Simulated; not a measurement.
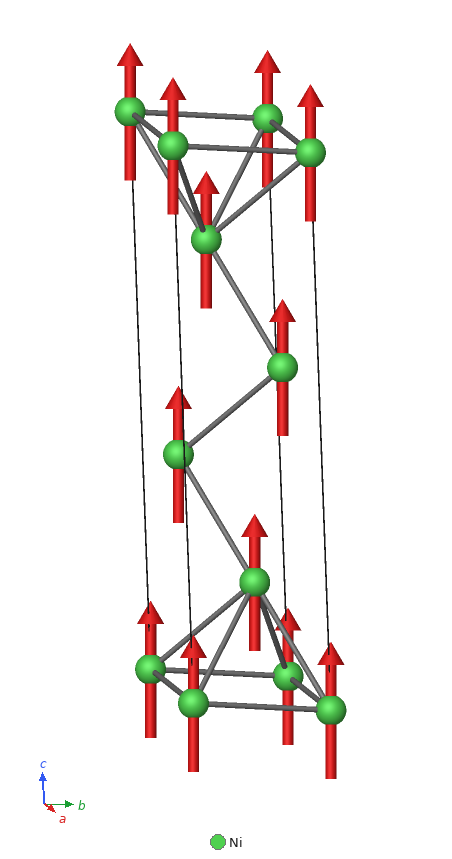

An orthographic ball-and-stick view of the structure, slightly off an axis. The outline marks the cell (the run's own, in a reduced setting). Arrows are the site magnetic moments above 0.25 μB; longer means larger, and red and blue are up and down (without spin-orbit coupling the axis itself is arbitrary).

This is the state reached for Ni. Setup: unnamed code, DFT PBE, scalar-relativistic, plane waves, PAW; a basis cut at 420 eV, k-points about 0.26 Å⁻¹ apart, Gaussian smearing of 0.1 eV, collinear spins.

### Name the magnetic order and give the moments.

Ferromagnetic (within this cell). Site moments: 5 Ni +0.7 μB. The net spin moment of the whole cell is 3.3 μB.

Provenance: a structure listed in the Materials Project. The cell was then strained or its atoms displaced on purpose. A calculation with the program used it as input.

At this level of theory the run's own cell isn't at rest (stretched, at -4 GPa), so its distances can differ from those at equilibrium, the more so the softer the solid, and its magnetic state may change on relaxation.

The PBE single point behind this (5 atoms in its input) took 28 s of wall time on 8 threads of Intel Xeon Platinum 8259CL (Skylake/Cascade Lake), with a peak memory of 1.4 GiB. The host was shared, so the time is rough. The program was a development build.
